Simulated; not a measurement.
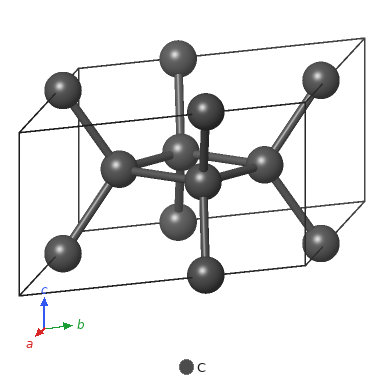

System: C, space group Cmmm (No. 65). The picture shows the cell.

The given structure:
```xyz
8
Lattice="2.1206 -4.3695 0.0000 2.1206 4.3695 0.0000 0.0000 0.0000 2.5047" Properties=species:S:1:pos:R:3 pbc="T T T"
C     3.4555    1.4558    0.0000
C     0.7857   -1.4558    0.0000
C     0.7857    1.4558    0.0000
C     3.4555   -1.4558    0.0000
C     1.3382   -0.7795    1.2524
C     2.9030    0.7795    1.2524
C     2.9030   -0.7795    1.2524
C     1.3382    0.7795    1.2524
```

Calculation: homogeneous strain of a crystal along one Voigt pattern with engineering shear, fractional coordinates fixed, by plane-wave density functional theory with PAW datasets, free energies less that of the undisturbed cell, pressure positive in compression; scalar-relativistic. Level: r2SCAN, no spin polarisation.

```csv
setting,value
wave cutoff,500 eV
k mesh,6×6×10
occupations,Gaussian
smearing width,0.05 eV
k shift,"(0, 0, 0) (mesh steps)"
start,relaxed
strain pattern,"(1, 0, 0, 0, 0, 0) (xx yy zz yz xz xy with engineering shear)"
```

What does the calculation give for the energy change, tensile stress summed over the strain pattern and pressure against strain? The strain takes the values −0.1500, −0.1125, −0.0750, −0.0375, 0.0000, 0.0375, 0.0750, 0.1125, 0.1312, 0.1500.

The energy rises on both sides of the starting structure, which is therefore a minimum along this path. The energy change is 739 meV/atom at strain −0.1500 and 338 meV/atom at 0.1500; the lowest computed point is at strain 0.0000 (0 meV/atom), in a single well. The tensile stress summed over the strain pattern rises from −334 GPa at strain −0.1500 to 103 GPa at 0.1500, and changes sign near 0.000. The pressure falls from 116 GPa at strain −0.1500 to −38 GPa at 0.1500, and changes sign near 0.000. The slope of stress against strain at the start, which at zero pressure is the clamped-ion constant C11, is 1190 GPa.

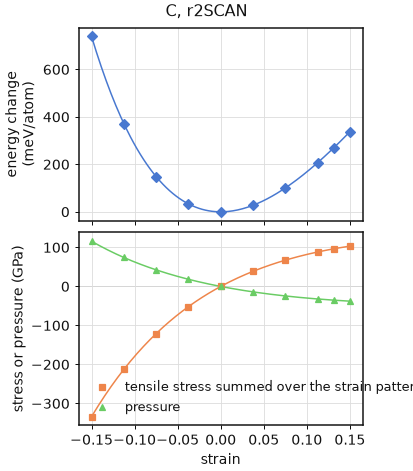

Timing: 10 of the runs behind this (r2SCAN single point; inputs of 8 atoms) took 2.9 to 3.6 s of wall time each (median 3.2 s), on 2 threads of Intel Xeon 6975P-C (Granite Rapids). Launch command: `dft run input.yaml --threads 2 --pin off --max-ram 5120MiB --backend cpu --events-out ev --progress --plain --runs-dir out`. The hosts were shared, so the times are rough. The program was a development build.
